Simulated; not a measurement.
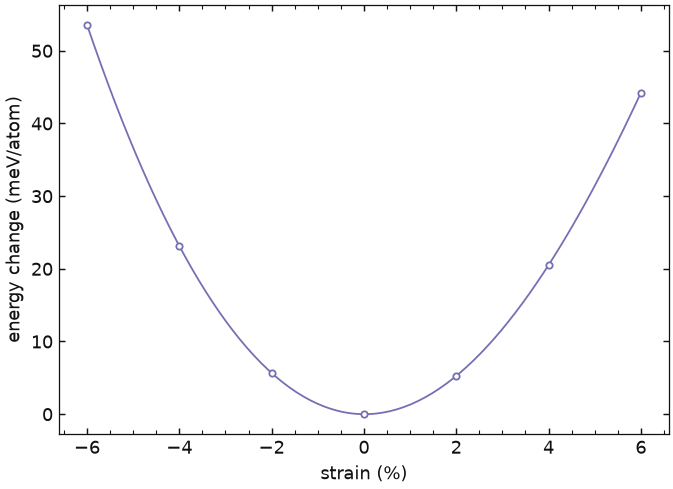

The plot gives the computed energy change against strain.

Calculation: energy, stress and cell of a relaxed crystal along a series of strains, atoms and what the cell freedom names relaxed within the symmetry; stress is positive in compression; plane waves with PAW datasets, Γ-centred k mesh; energies extrapolated to zero smearing. Level: PBEsol, no spin polarisation.

**For which of these solids was it computed?**
A. YSi₂Ru₂, I4/mmm (No. 139), 16.3 Å³/atom, strain kind uniaxial a
B. SbPt, P6_3/mmc (No. 194), 20.6 Å³/atom, strain kind uniaxial c
C. CrB, Cmcm (No. 63), 8.1 Å³/atom, strain kind uniaxial c
D. Au₂S, Pn-3m (No. 224), 23.9 Å³/atom, strain kind uniaxial a

C, CrB: energy change from 0.00 meV/atom to 53.59 meV/atom. The others give: YSi₂Ru₂, energy change from 0.00 meV/atom to 37.45 meV/atom; SbPt, energy change from 0.00 meV/atom to 32.24 meV/atom; Au₂S, energy change from 0.00 meV/atom to 0.61 meV/atom.

For CrB, limits of the calculation: no spin polarisation, a magnetic state may lie lower.

For SbPt, limits of the calculation: given cell holds a small stress on this mesh.

Wall-clock times with 4 to 10 atoms in the input: PBEsol single point (4 runs), 6.2 to 46 s each; PBEsol cell relaxation (24 runs), 51 s to 11 min each. They ran on one thread of various Arm Neoverse processors. Each time covers all that its run computed. The hosts were shared with other jobs. The program was a development build.
